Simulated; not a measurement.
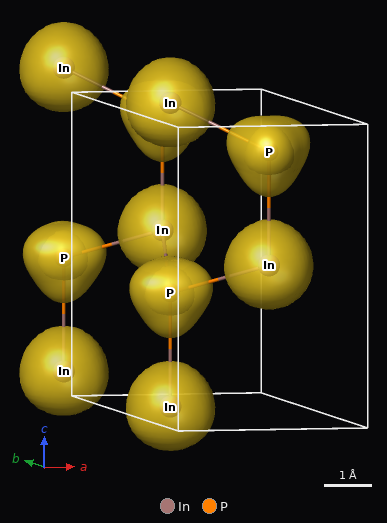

Figure. InP. Isosurface of the valence electron density at 0.6 e/Å³ (yellow), seen at an oblique angle. Sticks mark near contacts.

Space group P6₃mc; a cell that goes back to a database of computed crystals (as listed there, or changed since), not necessarily the ambient phase; computed pressure about 5 GPa in this cell.

Theory: Kohn-Sham DFT of a periodic cell, PBE, spin-orbit coupling, built-in PAW.

How is the density connected at this value?

Answer. At this value the density breaks into separate islands; it holds about 60 % of the electrons treated as valence (semicore included). It bridges none of the near contacts. It is pinched off along the shortest In–P (2.52 Å) contacts. On the grid the lowest density along these lines, outside the cores, is 0.46 e/Å³ (In–P, 2.52 Å).

Does the calculation give a band gap?

Answer. It is gapped, with a Kohn–Sham gap of 0.86 eV at the computed k-points, an upper bound to the gap of this method.

The PBE single point with spin-orbit coupling behind this (4 atoms in its input) took 20 s of wall time on 2 threads of Arm Neoverse V1, with a peak memory of 0.64 GiB. The host was shared with other jobs. The program was a development build.
